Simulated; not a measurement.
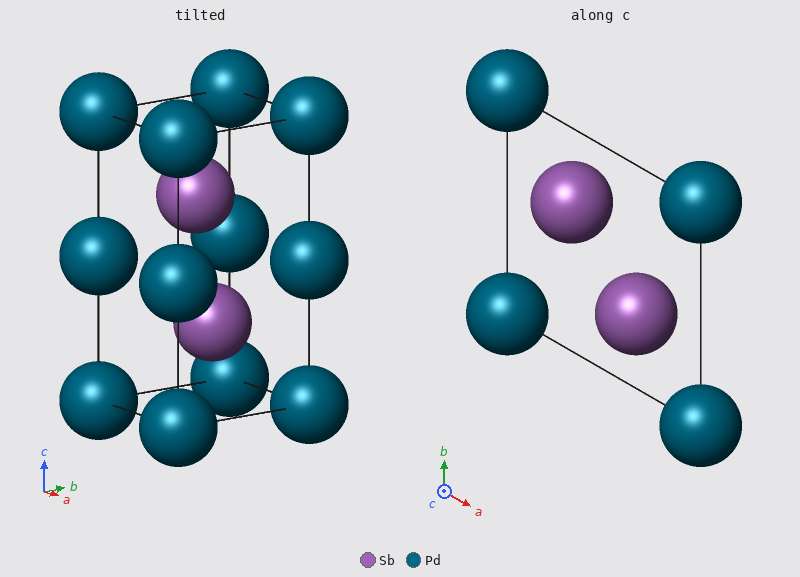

Drawn in the spheres-only manner and seen slightly off an axis and along the c axis. The frame is the conventional unit cell; atoms at its boundary are shown with their periodic copies.

SbPd, nickel arsenide (NiAs) type, space group P6_3/mmc (No. 194), a = 4.145 Å, b = 4.145 Å, c = 5.684 Å, α = 90.00°, β = 90.00°, γ = 120.00°. Its origin is a structure as deposited in the Crystallography Open Database. Earlier steps of the study may have refined or changed the cell and positions. A calculation with the program used it as input.

This one geometry was computed with an electronic-structure code (DFT, plane waves, PAW) at four levels of theory: r2SCAN, PBE with spin-orbit coupling, LDA and PBE.

Which level gives the highest pressure at this volume, and what does that say about its equilibrium volume?

Answer. Highest: PBE with spin-orbit coupling (0.0 GPa) and PBE (0.0 GPa), which points to the largest equilibrium volume. Lowest, with the smallest volume: LDA (-7.9 GPa). Levels within 0.5 GPa of each other can't be told apart.

How does the band gap change with the level of theory?

Answer. All levels give a metal.

Collect the results in a table.

Answer.
| level | cutoff (eV) | k-mesh of the run's cell | gap (eV) | pressure (GPa) |
| --- | --- | --- | --- | --- |
| r2SCAN | 500 | 12×12×8 | metal | -2.7 |
| PBE with spin-orbit coupling | 420 | 12×12×8 | metal | 0.0 |
| LDA | 420 | 12×12×8 | metal | -7.9 |
| PBE | 420 | 12×12×8 | metal | 0.0 |

Gaps are taken on the k-mesh, the band path or extra points of each run.

Wall times with 4 atoms in the input: PBE single point, 76 s; LDA single point, 80 s; r2SCAN single point, 2.5 min; PBE single point with spin-orbit coupling, 4.9 min. They ran on one thread of Arm Neoverse V1. Launch command: `dft run input.yaml --threads 1 --pin off --max-ram 2560MiB --backend cpu --events-out ev --progress --plain --runs-dir out`. The times give a sense of scale, and aren't a controlled comparison. The hosts were shared, and the program was a development build.
